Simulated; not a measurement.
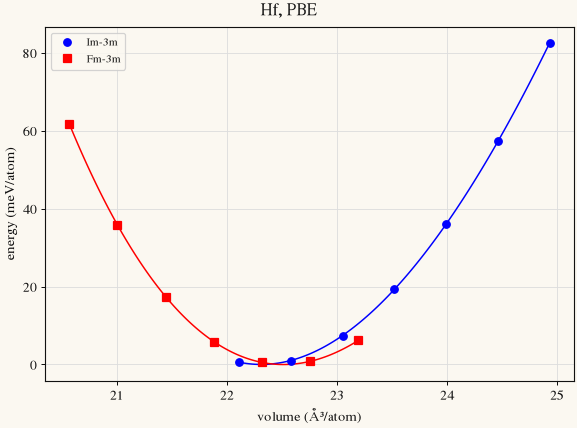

Energy against volume, with one curve for each structure, for Hf. Each energy curve has its own zero, so the curves don't rank the structures.

The fitted equilibrium volumes, smallest first, are Im-3m 22.312, Fm-3m 22.515 Å³/atom. The fitted bulk moduli, smallest first, are Fm-3m 101.3, Im-3m 101.8 GPa.

How it was computed, with an electronic-structure code: plane-wave DFT, no spin polarisation; energies at scaled volumes of the given cell, shape and fractions fixed, counted from the fit's minimum, third-order Birch-Murnaghan fit. Level: PBE.

- k mesh: 10×10×10
- occupations: Fermi–Dirac
- smearing width: 0.05 eV
- potentials: built-in PAW
- wave cutoff: 420 eV
- density cutoff: 1680 eV

Timing: of two timed runs behind this (PBE equation of state), the shorter took 9.2 s of wall time and the longer 11 s, on one thread of Intel Xeon at 2.3 GHz. The hosts were shared with other jobs. The program was a development build.
